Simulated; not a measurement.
System: Sr, space group P6_3/mmc (No. 194).

The given structure:
```yaml
crystal:
  lattice:
    - [4.31000, 0.00000, 0.00000]
    - [-2.15500, 3.73257, 0.00000]
    - [0.00000, 0.00000, 7.05000]
  atoms:
    - { symbol: Sr, position: [0.33333, 0.66667, 0.25000] }
    - { symbol: Sr, position: [0.66667, 0.33333, 0.75000] }
```

Method: biaxial strain in the xy plane and strain along z of a crystal, fractional coordinates fixed, by plane-wave density functional theory with PAW datasets, free energies less that of the undisturbed cell, pressure positive in compression. Level: PBEsol, no spin polarisation.

wave cutoff 420 eV; k mesh 12×12×8; occupations Gaussian; smearing width 0.15 eV; k shift (0, 0, 0) (mesh steps); start as given.

What does the calculation give for the map of the energy change and pressure over strain zz and strain xx = yy? The grid: strain zz −0.05, −0.025, 0, 0.025, 0.05 ; strain xx = yy −0.05, −0.025, 0, 0.025, 0.05.

At the origin a neighbouring grid point lies 12.24 meV/atom lower, so the given structure isn't at the minimum of this landscape. The energy change is least, −12.24 meV/atom, at strain zz of −0.025 and strain xx = yy of −0.025, and largest, 81.06 meV/atom, at strain zz of 0.05 and strain xx = yy of 0.05. Near the origin the softest direction lies along strain zz, turned by about 15° so that strain xx = yy takes the opposite sign; the curvature across the valley is 2.7 times that along it. The pressure is least, −1.92 GPa, at strain zz of 0.05 and strain xx = yy of 0.05, and largest, 0.99 GPa, at strain zz of −0.05 and strain xx = yy of −0.05.

Energy change (meV/atom); rows strain xx = yy, columns strain zz:
```csv
,-0.05,-0.025,0,0.025,0.05
-0.05,-1.23,-6.37,-5.16,1.67,13.56
-0.025,-9.13,-12.24,-9.38,-1.24,11.63
0,-3.93,-4.77,0.00,9.70,23.84
0.025,12.40,13.88,20.70,32.14,47.70
0.05,38.20,41.90,50.75,63.99,81.06
```

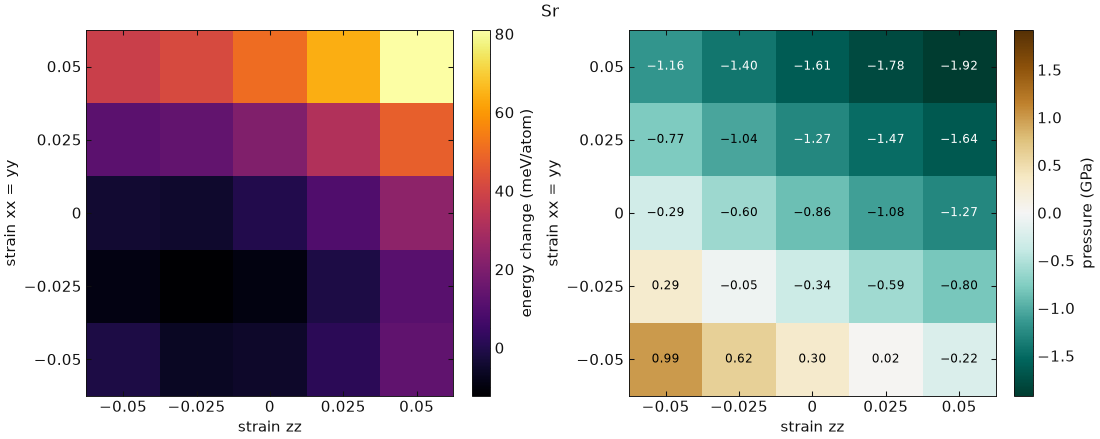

Limits of the calculation: reference crystal is not relaxed.

Cost: 25 of the runs behind this (PBEsol single point; inputs of 2 atoms) took 5.8 to 13 s of wall time each (median 7.3 s), on one thread of Arm Neoverse V1. Launch command: `dft run input.yaml --threads 1 --pin off --max-ram 2560MiB --backend cpu --events-out ev --progress --plain --runs-dir out`. The hosts were shared with other jobs. The program was a development build.
